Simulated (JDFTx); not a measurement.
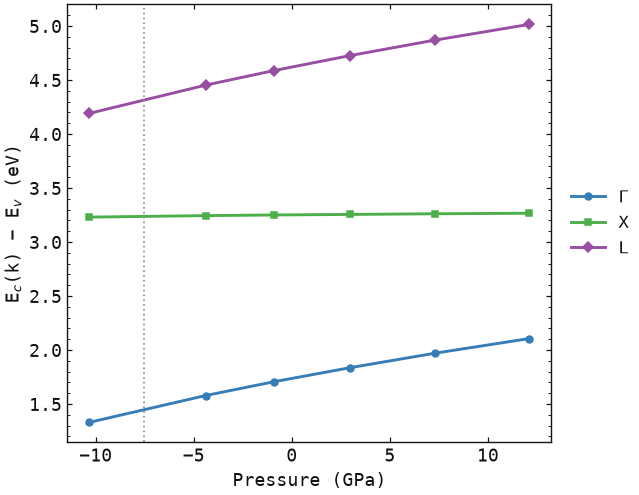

Lowest conduction level at each named k point, counted from the valence-band top at Γ. One run is left out (dotted line).

System: zincblende GaN, space group F-43m, 2 atoms in the primitive cell. The cell is scaled uniformly. Method: PBEsol, PseudoDojo-SR-PBEsol-0.4.1-standard with smoothed tails, no spin polarisation, no spin-orbit coupling, 10×10×10 k mesh, 1143 eV cutoff, Fermi-Dirac smearing of 0.05 eV (JDFTx).

| pressure | Γ (eV) | X (eV) | L (eV) | volume (Å³/atom) |
| --- | --- | --- | --- | --- |
| −10.3 GPa | 1.33 | 3.23 | 4.19 | 12.13 |
| −4.4 GPa | 1.58 | 3.24 | 4.45 | 11.67 |
| −0.9 GPa | 1.71 | 3.25 | 4.59 | 11.44 |
| 3.0 GPa | 1.84 | 3.26 | 4.73 | 11.21 |
| 7.3 GPa | 1.97 | 3.26 | 4.87 | 10.99 |
| 12.1 GPa | 2.11 | 3.27 | 5.02 | 10.76 |

> What does the missing run, at −7.5 GPa, give?

Fits through the other points give 1.45 eV at Γ (a parabola), 3.24 eV at X (a straight line) and 4.32 eV at L (a parabola). The run itself gives 1.45, 3.24 and 4.32 eV, within 0.01 eV of the estimates.

LDA, GGA and most meta-GGA functionals understate gaps. The usual form of GaN is wurtzite.

Cost: 7 timed runs behind this (PBEsol equation of state; inputs of 2 atoms) took 24 to 27 s of wall time each (median 26 s), on one thread of AMD EPYC 9R45 (Zen 5). Launch command: `jdftx -c 1 -i GaN.in -o GaN.out`. The hosts were shared, so the times are rough.
